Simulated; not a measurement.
W

```yaml
crystal:
  lattice:
    - [-3.23306, 2.99048, -3.08214]
    - [3.20827, -3.03105, -3.09791]
    - [-3.26075, -3.04296, 3.05735]
  atoms:
    - { symbol: W, position: [0.50789, 0.50020, 0.49868] }
    - { symbol: W, position: [0.50580, 0.50425, 0.00340] }
    - { symbol: W, position: [0.00393, 0.49670, 0.51351] }
    - { symbol: W, position: [0.99803, 0.49999, 0.98933] }
    - { symbol: W, position: [0.49446, 0.00053, 0.50121] }
    - { symbol: W, position: [0.49727, 0.99779, 0.99637] }
    - { symbol: W, position: [0.99940, 0.00057, 0.50158] }
    - { symbol: W, position: [0.99321, 0.99999, 0.99592] }
```

Space group P1; changed on purpose from its base cell (all atoms moved at random (sigma 0.03 A a component), cell strained at random (sigma 0.03)); not relaxed (largest force 2.0 eV/Å); computed pressure about 21 GPa in this cell.

All numbers below come from DFT PBE, scalar-relativistic, plane waves, PAW.

Predict the valence pseudo-density and electron localisation function between the atoms.

W–W (2.64 Å): ρ is about 0.49 e/Å³ halfway; the ELF is about 0.40 at the midpoint.
W–W (2.72 Å): ρ at the midpoint is about 0.43 e/Å³; the ELF is about 0.35 at the midpoint.
W–W (2.75 Å): ρ at the midpoint is about 0.4 e/Å³; the ELF is about 0.35 at the midpoint.

Does the calculation give a band gap?

It has no gap at the Fermi level in this calculation.

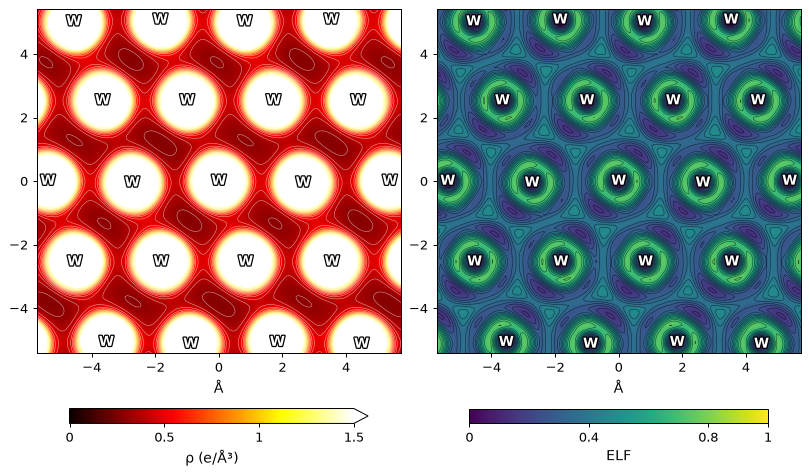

Computed valence pseudo-density and electron localisation function on the (001) plane of the conventional cell, in this order. 

Core electrons are frozen (PAW), and the valence fields are smoothed inside the atomic spheres.

The PBE single point behind this (8 atoms in its input) took 6.9 min on 2 threads of Intel Xeon at 2.5 GHz (Skylake/Cascade Lake), with a peak memory of 2.6 GiB. Launch command: `dft run input.yaml --threads 2 --pin off --max-ram 5120MiB --backend cpu --events-out ev --progress --plain --runs-dir out`. The host was shared with other jobs. The program was a development build.
